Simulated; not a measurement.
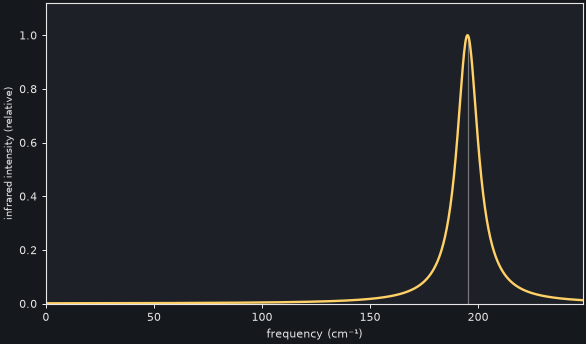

The figure shows the infrared spectrum of the zone-centre phonons for HfO₂, space group Fm-3m (No. 225). Lines are broadened by Lorentzians of 12 cm⁻¹ full width; the spectrum is scaled to its strongest line. These are zero-field (TO) frequencies; inactive modes don't show.

Structure:
```cif
data_structure
_symmetry_space_group_name_H-M 'P 1'
_symmetry_Int_Tables_number 1
_cell_length_a 3.6284
_cell_length_b 3.6284
_cell_length_c 3.6284
_cell_angle_alpha 60.000
_cell_angle_beta 60.000
_cell_angle_gamma 60.000
_cell_volume 33.78
loop_
_atom_site_label
_atom_site_type_symbol
_atom_site_fract_x
_atom_site_fract_y
_atom_site_fract_z
_atom_site_occupancy
Hf1 Hf 0.00000 0.00000 0.00000 1
O1 O 0.25000 0.25000 0.25000 1
O2 O 0.75000 0.75000 0.75000 1
```

Calculation: infrared-active and silent optical phonons at the zone centre of an insulator with atoms at rest in the given cell, intensity summed over the level, zero macroscopic field, imaginary frequencies are negative; PAW. Level: PBE, no spin polarisation.

- wave cutoff: 420 eV
- k mesh: 8×8×8
- occupations: fixed
- volume relative to the relaxed cell: 1.02

Q: Which are the strongest infrared lines?

A: The strongest infrared line is at 195.1 cm⁻¹, the only infrared-active level.

The computed values:

| frequency (cm⁻¹) | degeneracy | infrared ((D/Å)²/amu) |
| --- | --- | --- |
| 195.1 | 3 | 78.2 |
| 546.9 | 3 | 0 |

The PBE phonon run behind this took 27 s (wall time) on one thread of Intel Xeon Platinum 8488C (Sapphire Rapids), with a peak memory of 0.68 GiB. The command was `dft run input.yaml --threads 1 --pin off --max-ram 3072MiB --backend cpu --events-out ev --progress --plain --runs-dir out`. The host was shared, and the program was a development build.
